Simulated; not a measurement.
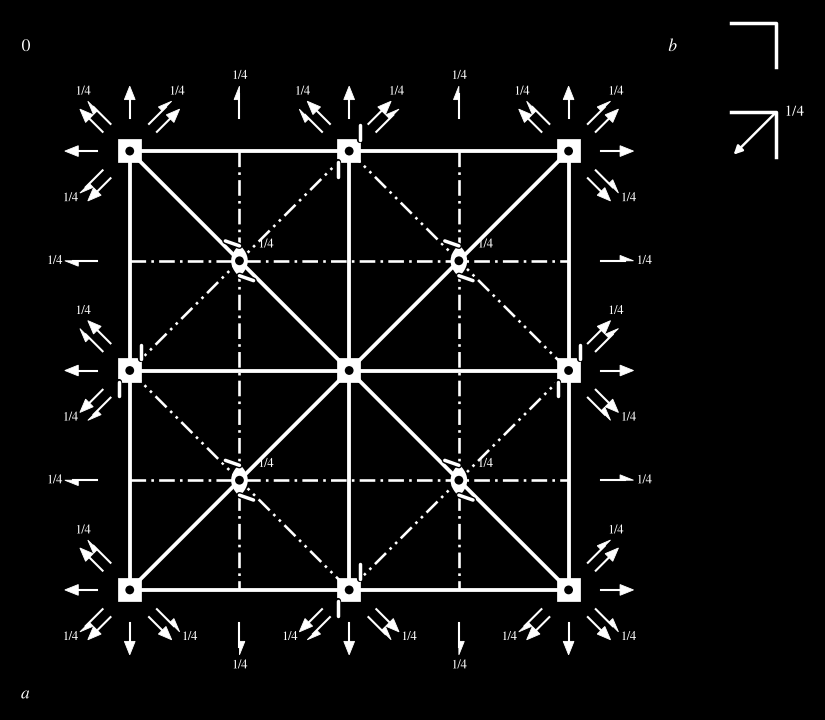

Symmetry elements of a space group, projected down c, computed from the operations of a computed or model structure of composition Be12Fe.

Graphical symbols as in the International Tables (origin upper left, heights as fractions; handed screw axes are marked by their printed symbols).

> Give the Hermann–Mauguin symbol and number.

I4/mmm, No. 139; body-centred tetragonal, point group 4/mmm, 32 general positions a cell.

> List the elements shown.

4₂ axes along c at (0, 1/2), (1/2, 0); 4 axes along c at (0, 0), (1/2, 1/2); 2₁ axes along c at (1/4, 1/4), (1/4, 3/4), (3/4, 1/4), (3/4, 3/4); inversion centres at (0, 0), (0, 1/2), (1/4, 1/4; c height 1/4), (1/4, 3/4; c height 1/4), (1/2, 0), (1/2, 1/2), (3/4, 1/4; c height 1/4), (3/4, 3/4; c height 1/4); mirror planes holding c and [1 1 0] or [−1 1 0]; e glide planes holding c and [1 1 0] or [−1 1 0]; mirror planes normal to a, at x = 0, 1/2; n glide planes normal to a, at x = 1/4, 3/4; mirror planes normal to b, at y = 0, 1/2; n glide planes normal to b, at y = 1/4, 3/4; a mirror plane normal to c at height 0; an n glide plane normal to c at height 1/4; 2 axes along [1 1 0] at heights 0, 1/4; 2 axes along [−1 1 0] at heights 0, 1/4; 2 axes along a at height 0; 2 axes along b at height 0; 2₁ axes along [1 1 0] at heights 0, 1/4; 2₁ axes along [−1 1 0] at heights 0, 1/4; 2₁ axes along a at height 1/4; 2₁ axes along b at height 1/4. Heights repeat every half period; positions are (a, b) fractions, modulo 1.

Cost: the PBE fixed-volume relaxation behind this (13 atoms in its input) took 10 s on 4 threads of Intel Xeon 6975P-C (Granite Rapids), with a peak memory of 0.7 GiB. Command: `dft run input.yaml --threads 4 --pin off --max-ram 9216MiB --backend cpu --events-out ev --progress --plain --runs-dir out`. The host was shared, so the time is rough. The program was a development build.
